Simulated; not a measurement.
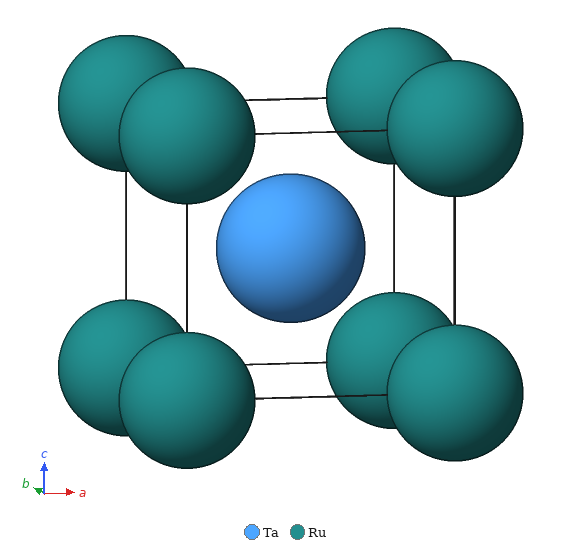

This spheres-only model is shown slightly off an axis. The unit cell is drawn as a box.

Edges and angles: a = 3.155 Å, b = 3.155 Å, c = 3.060 Å, α = 90.00°, β = 90.00°, γ = 90.00°.

Q: Count the atoms and give the formula.

A: TaRu. The cell holds 1 Ta, 1 Ru, counting shared atoms by their share.

Q: If the small displacements are ignored, what structure is it?

A: Strictly the space group is P4/mmm (No. 123, within 0.01 Å). It is a distorted form of a primitive cubic structure, space group Pm-3m (No. 221) within 0.25 Å: caesium chloride (CsCl, B2) type.

Starting structure: a structure as deposited in the Crystallography Open Database. The cell was then strained or its atoms displaced on purpose. The program was used for an electronic-structure calculation on it.

At this level of theory the run's own cell isn't at rest (compressed, at 9 GPa), so its distances can differ from those at equilibrium, the more so the softer the solid.

Cost: the r2SCAN single point behind this (2 atoms in its input) took 29 s (wall time) on 2 threads of Arm Neoverse V2, with a peak memory of 0.71 GiB. The host was shared with other jobs. The program was a development build.
